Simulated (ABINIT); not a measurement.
# In (I4/mmm) in ABINIT: notebook

Runs on In. Level: PBE. Tasks: single point, band structure.

Program: ABINIT 10.8.3 (patched build). These are calculated values, not measurements. Logs are shortened: lines on timing, memory, paths and dates and some standing lists are left out, and cuts for length are marked. The log counts tension as positive stress, the text compression.

### 1 The crystal as given

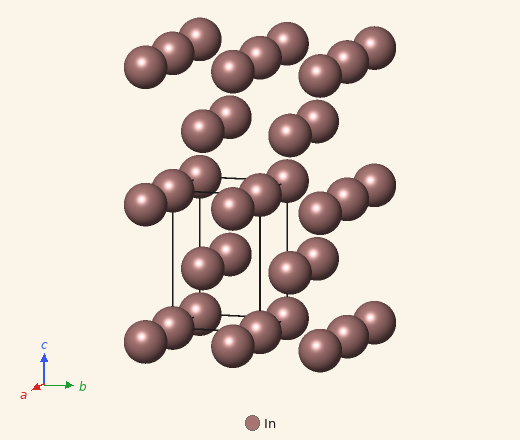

The structure, seen slightly off an axis (indium brown).

### 2 Single point, PBE, 26.14 Å³/atom (shear strain of 0 %)

Contents of run.abi:

```
pp_dirpath "./"
pseudos "In.GGA_PBE-JTH.xml"

acell 3.376906444 3.376906444 3.376906444 Angstrom
rprim
    -0.4813488401     0.4813488401     0.7325343598
     0.4813488401    -0.4813488401     0.7325343598
     0.4813488401     0.4813488401    -0.7325343598
ntypat 1
znucl 49
natom 1
typat 1
xred
     0.0000000000     0.0000000000     0.0000000000

ecut 22.0
pawecutdg 44.0
pawxcdev 0

kptopt 1
ngkpt 11 11 11
nshiftk 1
shiftk 0.0 0.0 0.0

ixc 11

nband 11
occopt 3
tsmear 0.00183747

nstep 100
tolvrs 1.0e-9

iomode 3
prtwf 0
prtden 0
prteig 0
prtebands 0
```

Potentials or basis: JTH PAW PBE v2.0.

On the command line:

```
> abinit run.abi > log 2>&1
```

run.abo:

```text
.Version 10.8.3 of ABINIT
 Symmetries : space group I4/m m m (#139); Bravais tI (body-center tetrag.)
================================================================================
 Values of the parameters that define the memory need of the present run
     intxc =       0    ionmov =       0      iscf =      17    lmnmax =      18
     lnmax =       6     mgfft =      30  mpssoang =       3    mqgrid =    3001
     natom =       1  nloc_mem =       2    nspden =       1   nspinor =       1
    nsppol =       1      nsym =      16    n1xccc =       1    ntypat =       1
    occopt =       3   xclevel =       2
       mpw =         894          nfft =       27000          nkpt =         126
 PAW method is used; the additional fine FFT grid is defined by:
   mgfftf=        40    nfftf =     64000
================================================================================
================================================================================

--------------------------------------------------------------------------------
------------- Echo of variables that govern the present computation ------------
--------------------------------------------------------------------------------
 -outvars: echo values of preprocessed input variables --------
            acell      6.3814283320E+00  6.3814283320E+00  6.3814283320E+00 Bohr
              amu      1.14820000E+02
             ecut      2.20000000E+01 Hartree
                       outvar_i_n : Printing only first  50 k-points.
              ixc          11
                       outvar_i_n : Printing only first  50 k-points.
         kptrlatt       11    0    0      0   11    0      0    0   11
          kptrlen      6.75772488E+01
            natom           1
            nband          11
            ngfft          30      30      30
          ngfftdg          40      40      40
             nkpt         126
            nstep         100
             nsym          16
           ntypat           1
                       prtocc : prtvol=0, do not print more k-points.
           occopt           3
        pawecutdg      4.40000000E+01 Hartree
         pawxcdev           0
           prtden           0
        prtebands           0
           prteig           0
            prtwf           0
            rprim     -4.8134884010E-01  4.8134884010E-01  7.3253435980E-01
                       4.8134884010E-01 -4.8134884010E-01  7.3253435980E-01
                       4.8134884010E-01  4.8134884010E-01 -7.3253435980E-01
          spgroup         139
           tolvrs      1.00000000E-09
           tsmear      1.83747000E-03 Hartree
            typat      1
           useylm           1
                       outvars : Printing only first  50 k-points.
            znucl       49.00000

================================================================================

 chkinp: Checking input parameters for consistency.

================================================================================
== DATASET  1 ==================================================================

--- !DatasetInfo
iteration_state: {dtset: 1, }
dimensions: {natom: 1, nkpt: 126, mband: 11, nsppol: 1, nspinor: 1, nspden: 1, mpw: 894, }
cutoff_energies: {ecut:  22.0, pawecutdg:  44.0, }
electrons: {nelect:   1.30000000E+01, charge:   0.00000000E+00, occopt:   3.00000000E+00, tsmear:   1.83747000E-03, }
meta: {optdriver: 0, ionmov: 0, optcell: 0, iscf: 17, paral_kgb: 0, }
...

 Exchange-correlation functional for the present dataset will be:
  GGA: Perdew-Burke-Ernzerhof functional - ixc=11
  J.P.Perdew, K.Burke, M.Ernzerhof, PRL 77, 3865 (1996)

 Real(R)+Recip(G) space primitive vectors, cartesian coordinates (Bohr,Bohr^-1):
 R(1)= -3.0716931  3.0716931  4.6746155  G(1)=  0.0000000  0.1627767  0.1069607
 R(2)=  3.0716931 -3.0716931  4.6746155  G(2)=  0.1627767  0.0000000  0.1069607
 R(3)=  3.0716931  3.0716931 -4.6746155  G(3)=  0.1627767  0.1627767  0.0000000
 Unit cell volume ucvol=  1.7642557E+02 bohr^3
 Angles (23,13,12)=  1.22452932E+02  1.22452932E+02  8.58014374E+01 degrees

 Coarse grid specifications (used for wave-functions):

 getcut: wavevector=  0.0000  0.0000  0.0000  ngfft=  30  30  30
         ecut(hartree)=     22.000   => boxcut(ratio)=   2.22657

 getcut : COMMENT -
  Note that boxcut > 2.2 ; recall that boxcut=Gcut(box)/Gcut(sphere) = 2
  is sufficient for exact treatment of convolution.
  Such a large boxcut is a waste : you could raise ecut
  e.g. ecut=   27.266864 Hartrees makes boxcut=2

 Fine grid specifications (used for densities):

 getcut: wavevector=  0.0000  0.0000  0.0000  ngfft=  40  40  40
         ecut(hartree)=     44.000   => boxcut(ratio)=   2.09994

--- Pseudopotential description ------------------------------------------------
- pspini: atom type   1  psp file is ./In.GGA_PBE-JTH.xml
 Pseudopotential format is: paw10
 basis_size (lnmax)=  6 (lmn_size= 18), orbitals=   0   0   1   1   2   2
 Spheres core radius: rc_sph= 2.50644782
 Shapefunction is BESSEL type: shapef(r,l)=aa(1,l)*jl(q(1,l)*r)+aa(2,l)*jl(q(2,l)*r)
 Radius for shape functions =  1.40569481
 Compensation charge density is not taken into account in XC energy/potential

   3.33414307E+02                                ecore*ucvol(ha*bohr**3)
--------------------------------------------------------------------------------

================================================================================

--- !BeginCycle
iteration_state: {dtset: 1, }
solver: {iscf: 17, nstep: 100, nline: 4, wfoptalg: 10, }
tolerances: {tolvrs: 1.00E-09, }
...

     iter   Etot(hartree)      deltaE(h)  residm     nres2
 ETOT  1  -58.009605837859    -5.801E+01 3.036E-01 8.233E-01
 ETOT  2  -58.038644627006    -2.904E-02 6.636E-03 3.201E-01
 ETOT  3  -58.038636260321     8.367E-06 1.340E-03 8.655E-02
 ETOT  4  -58.038641352644    -5.092E-06 7.817E-04 1.269E-03
 ETOT  5  -58.038640949205     4.034E-07 1.943E-04 2.978E-05
 ETOT  6  -58.038640964413    -1.521E-08 3.930E-04 1.610E-07
 ETOT  7  -58.038640965158    -7.449E-10 4.403E-04 1.386E-08
 ETOT  8  -58.038640965146     1.216E-11 1.860E-04 3.463E-10

 At SCF step    8       nres2   =  3.46E-10 < tolvrs=  1.00E-09 =>converged.

 Cartesian components of stress tensor (hartree/bohr^3)
  sigma(1 1)= -7.27332292E-05  sigma(3 2)=  0.00000000E+00
  sigma(2 2)= -7.27332292E-05  sigma(3 1)=  0.00000000E+00
  sigma(3 3)= -5.55942690E-05  sigma(2 1)=  0.00000000E+00

--- !ResultsGS
iteration_state: {dtset: 1, }
comment   : Summary of ground state results
lattice_vectors:
- [ -3.0716931,   3.0716931,   4.6746155, ]
- [  3.0716931,  -3.0716931,   4.6746155, ]
- [  3.0716931,   3.0716931,  -4.6746155, ]
lattice_lengths: [   6.38143,    6.38143,    6.38143, ]
lattice_angles: [122.453, 122.453,  85.801, ] # degrees, (23, 13, 12)
lattice_volume:   1.7642557E+02
convergence: {deltae:  1.216E-11, res2:  3.463E-10, residm:  1.860E-04, diffor: null, }
etotal    :  -5.80386410E+01
entropy   :   0.00000000E+00
fermie    :   2.17062639E-01
cartesian_stress_tensor: # hartree/bohr^3
- [ -7.27332292E-05,   0.00000000E+00,   0.00000000E+00, ]
- [  0.00000000E+00,  -7.27332292E-05,   0.00000000E+00, ]
- [  0.00000000E+00,   0.00000000E+00,  -5.55942690E-05, ]
pressure_GPa:   1.9718E+00
xred      :
- [  0.0000E+00,   0.0000E+00,   0.0000E+00, In]
cartesian_forces: # hartree/bohr
- [ -0.00000000E+00,  -0.00000000E+00,  -0.00000000E+00, ]
force_length_stats: {min:   0.00000000E+00, max:   0.00000000E+00, mean:   0.00000000E+00, }
...

 Integrated electronic density in atomic spheres:
 ------------------------------------------------
 Atom  Sphere_radius  Integrated_density
    1        2.50645         11.11974180

================================================================================

 ----iterations are completed or convergence reached----

 Mean square residual over all n,k,spin=   47.410E-08; max=  18.604E-05
 reduced coordinates (array xred) for    1 atoms
       0.000000000000      0.000000000000      0.000000000000
 rms dE/dt=  0.0000E+00; max dE/dt=  0.0000E+00; dE/dt below (all hartree)
    1       0.000000000000      0.000000000000      0.000000000000

 cartesian coordinates (angstrom) at end:
    1      0.00000000000000     0.00000000000000     0.00000000000000

 cartesian forces (hartree/bohr) at end:
    1     -0.00000000000000    -0.00000000000000    -0.00000000000000
 frms,max,avg= 0.0000000E+00 0.0000000E+00   0.000E+00  0.000E+00  0.000E+00 h/b

 cartesian forces (eV/Angstrom) at end:
    1     -0.00000000000000    -0.00000000000000    -0.00000000000000
 frms,max,avg= 0.0000000E+00 0.0000000E+00   0.000E+00  0.000E+00  0.000E+00 e/A
 length scales=  6.381428331973  6.381428331973  6.381428331973 bohr
              =  3.376906444000  3.376906444000  3.376906444000 angstroms
 Fermi (or HOMO) energy (hartree) =   0.21706   Average Vxc (hartree)=  -0.37658
 Eigenvalues (hartree) for nkpt= 126  k points:
 kpt#   1, nband= 11, wtk=  0.00075, kpt=  0.0000  0.0000  0.0000 (reduced coord)
  -0.32464   -0.32074   -0.32074   -0.31777   -0.31399   -0.13525    0.60317    0.60317
   0.60946    0.64398    0.72996
      occupation numbers for kpt#   1
   2.00000    2.00000    2.00000    2.00000    2.00000    2.00000    0.00000    0.00000
   0.00000    0.00000    0.00000
 prteigrs : prtvol=0 or 1, do not print more k-points.

--- !EnergyTerms
iteration_state     : {dtset: 1, }
comment             : Components of total free energy in Hartree
kinetic             :  1.39681601013196E+01
hartree             :  1.90183774402085E+01
xc                  : -7.56031520567965E+00
Ewald energy        : -4.35099901025461E+01
psp_core            :  1.88982979507703E+00
local_psp           : -5.29598038766461E+01
PAW spherical_terms :  1.11152410457328E+01
internal            : -5.80385008025340E+01
'-kT*entropy'       : -1.43710195925702E-04
total_energy        : -5.80386445127299E+01
total_energy_eV     : -1.57931197302908E+03
...

--- !EnergyTermsDC
iteration_state     : {dtset: 1, }
comment             : '"Double-counting" decomposition of free energy'
band_energy         : -2.95503979519010E+00
Ewald energy        : -4.35099901025461E+01
psp_core            :  1.88982979507703E+00
xc_dc               : -2.18587185120408E+01
PAW spherical_terms :  8.39542135974971E+00
internal            : -5.80384972549502E+01
'-kT*entropy'       : -1.43710195925702E-04
total_energy_dc     : -5.80386409651462E+01
total_energy_dc_eV  : -1.57931187649441E+03
...

--- !EnergyTermsWithPAWCore
iteration_state     : {dtset: 1, }
comment             : 'Components of total free energy, including PAW core contributions'
Total energy        : -5.88172188501731E+03
Total energy DC     : -5.88172188146972E+03
Total energy (eV)   : -1.60049806004645E+05
Total energy DC (eV): -1.60049805908111E+05
...

 Cartesian components of stress tensor (hartree/bohr^3)
  sigma(1 1)= -7.27332292E-05  sigma(3 2)=  0.00000000E+00
  sigma(2 2)= -7.27332292E-05  sigma(3 1)=  0.00000000E+00
  sigma(3 3)= -5.55942690E-05  sigma(2 1)=  0.00000000E+00

-Cartesian components of stress tensor (GPa)         [Pressure=  1.9718E+00 GPa]
- sigma(1 1)= -2.13988548E+00  sigma(3 2)=  0.00000000E+00
- sigma(2 2)= -2.13988548E+00  sigma(3 1)=  0.00000000E+00
- sigma(3 3)= -1.63563986E+00  sigma(2 1)=  0.00000000E+00

== END DATASET(S) ==============================================================
================================================================================

 -outvars: echo values of variables after computation  --------
            acell      6.3814283320E+00  6.3814283320E+00  6.3814283320E+00 Bohr
           etotal     -5.8038640965E+01
            fcart     -0.0000000000E+00 -0.0000000000E+00 -0.0000000000E+00
            rprim     -4.8134884010E-01  4.8134884010E-01  7.3253435980E-01
                       4.8134884010E-01 -4.8134884010E-01  7.3253435980E-01
                       4.8134884010E-01  4.8134884010E-01 -7.3253435980E-01
           strten     -7.2733229184E-05 -7.2733229184E-05 -5.5594268959E-05
                       0.0000000000E+00  0.0000000000E+00  0.0000000000E+00
 Calculation completed.
```

Run time: 34 s. Hardware: 1 thread of Arm Neoverse V1, shared host; peak memory 0.13 GiB.

What came out:

* Free energy: -1579.3119 eV
* Pressure: 2.0 GPa
* Band gap on the k mesh: none (metal or under the smearing width)
* Valence electrons inside the program's atomic spheres: In 11.12 (radii [1.3264] Å)

### 3 Single point, PBE, 26.13 Å³/atom (shear strain of -4 %)

Contents of run.abi:

```
pp_dirpath "./"
pseudos "In.GGA_PBE-JTH.xml"

acell 3.4083695621 3.4083695621 3.3457792271 Angstrom
rprim
    -0.4864435531     0.4864435531     0.7257722365
     0.4864435531    -0.4864435531     0.7257722365
     0.4761104938     0.4761104938    -0.7393494406
ntypat 1
znucl 49
natom 1
typat 1
xred
     0.0000000000     0.0000000000     0.0000000000
chkprim 0
chksymtnons 0
tolsym 1.0e-6

ecut 22.0
pawecutdg 44.0
pawxcdev 0

kptopt 1
ngkpt 11 11 11
nshiftk 1
shiftk 0.0 0.0 0.0

ixc 11

nband 11
occopt 3
tsmear 0.00183747

nstep 100
tolvrs 1.0e-9

iomode 3
prtwf 0
prtden 0
prteig 0
prtebands 0
```

Potentials or basis: JTH PAW PBE v2.0.

On the command line:

```
> abinit run.abi > log 2>&1
```

Wall time 55 s (1 thread of Arm Neoverse V1, shared host); peak memory 0.17 GiB.

Results (log left out):

```
Free energy                                           : -1579.3113 eV
Pressure                                              : 1.9 GPa
Band gap on the k mesh                                : none (metal or under the smearing width)
Valence electrons inside the program's atomic spheres : In 11.12 (radii [1.3264] Å)
```

### 4 Band structure, PBE

Contents of run.abi:

```
ndtset 2

pp_dirpath "./"
pseudos "In.GGA_PBE-JTH.xml"

acell 3.376906444 3.376906444 3.376906444 Angstrom
rprim
    -0.4813488401     0.4813488401     0.7325343598
     0.4813488401    -0.4813488401     0.7325343598
     0.4813488401     0.4813488401    -0.7325343598
ntypat 1
znucl 49
natom 1
typat 1
xred
     0.0000000000     0.0000000000     0.0000000000

ecut 26.0
pawecutdg 48.0
pawxcdev 0

ixc 11

occopt 3
tsmear 0.00183747

nstep 100

iomode 3
prtwf 0
prteig 0
prtebands 0
prtden1 1

kptopt1 1
ngkpt1 11 11 11
nshiftk1 1
shiftk1 0.0 0.0 0.0
nband1 11
tolvrs1 1.0e-9

iscf2 -2
getden2 1
nband2 17
nbdbuf2 4
tolwfr2 1.0e-11
kptopt2 -10
ndivsm2 5
prteig2 1
prtvol2 -3
kptbounds2
     0.0000000000     0.0000000000     0.0000000000
     0.0000000000     0.0000000000     0.5000000000
    -0.2158906645     0.2158906645     0.5000000000
    -0.3579453323     0.3579453323     0.3579453323
     0.0000000000     0.0000000000     0.0000000000
     0.5000000000     0.5000000000    -0.5000000000
     0.3579453323     0.6420546677    -0.3579453323
     0.0000000000     0.5000000000     0.0000000000
     0.2500000000     0.2500000000     0.2500000000
     0.5000000000     0.5000000000    -0.2158906645
     0.5000000000     0.5000000000    -0.5000000000
```

On the command line:

```
> abinit run.abi > log 2>&1
```

Wall time 57 s (1 thread of Arm Neoverse V1, shared host); peak memory 0.15 GiB.

Results (log left out):

```yaml
Free_energy: -1579.3198 eV
Pressure: 1.4 GPa
Band_gap_on_the_k_mesh: none (metal or under the smearing width)
Valence_electrons_inside_the_program's_atomic_spheres: In 11.12 (radii [1.3264] Å)
```

Stress tensor (GPa, compression positive):
```
1.61 0.00 0.00
0.00 1.61 0.00
0.00 0.00 1.11
```

Levels at the corners of the path, in eV from the Fermi level:
| point | band 5 | band 6 | band 7 | band 8 | band 9 | band 10 |
| --- | --- | --- | --- | --- | --- | --- |
| Γ | -14.45 | -9.59 | 10.51 | 10.51 | 10.68 | 11.62 |
| X | -14.26 | -2.00 | -1.68 | 3.49 | 3.92 | 7.00 |
| Y | -14.33 | -1.70 | -0.29 | 0.10 | 1.30 | 12.96 |
| S | -14.37 | -2.54 | -1.24 | -0.55 | 6.12 | 8.94 |
| Γ | -14.45 | -9.59 | 10.51 | 10.51 | 10.68 | 11.62 |
| Z | -14.31 | -2.96 | -2.71 | 4.70 | 4.70 | 8.17 |
| S1 | -14.37 | -2.54 | -1.24 | -0.55 | 6.12 | 8.94 |
| N | -14.32 | -4.34 | -3.41 | 7.50 | 9.12 | 11.13 |
| P | -14.26 | -1.28 | -0.09 | -0.09 | 1.71 | 12.40 |
| Y1 | -14.33 | -1.70 | -0.29 | 0.10 | 1.30 | 12.96 |
| Z | -14.31 | -2.96 | -2.71 | 4.70 | 4.70 | 8.17 |

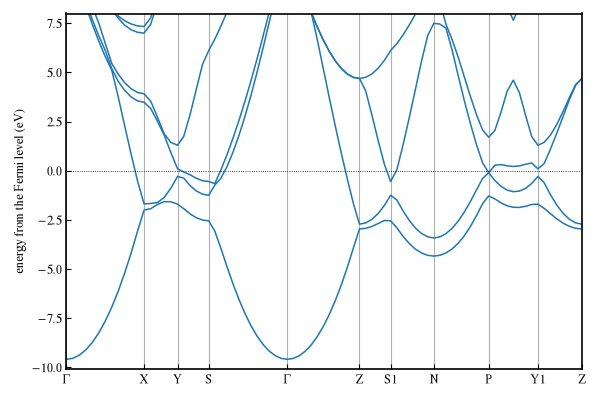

Bands along the path. Deeper bands lie below the picture.

Caveat: spin-orbit coupling is left out, which moves the levels of the heavy elements.
